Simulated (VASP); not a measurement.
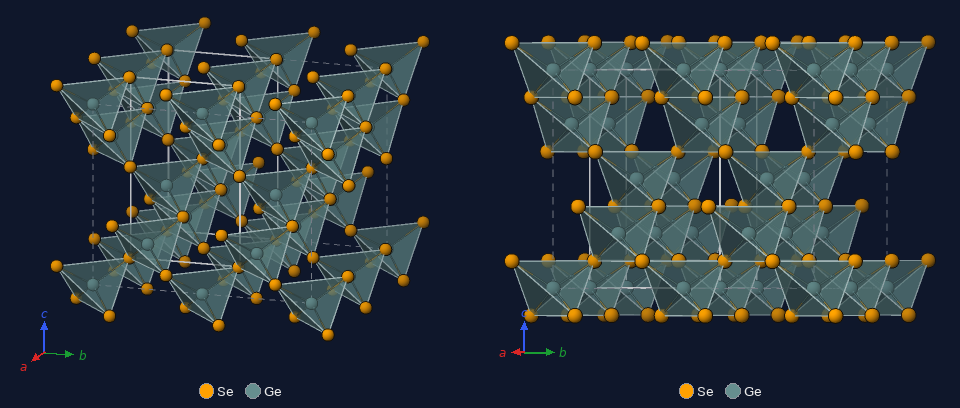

Polyhedra are drawn about Ge (bonds: Ge–Se below 2.7 Å); other atoms are plain spheres. Two views of the same piece.

GeSe2 (space group I-42d, No. 122). Coordinates: a cell listed in the Materials Project, as set up for an electronic-structure calculation.

> What figure surrounds each Ge atom, and what does it share with the other drawn polyhedra?

Ge: GeSe4 tetrahedron, sharing corners with four neighbours.

> What is the connectivity of the polyhedra: isolated, groups, chains, layers or framework?

They form a three-dimensional framework of corner-sharing tetrahedra.

The PBE single point behind this (6 atoms in its input) took 1.7 min of wall time on one MPI rank of AMD EPYC 9R45 (Zen 5). Command: `mpirun -np 1 vasp_std > vasp.out`. The host was shared, so the time is rough.
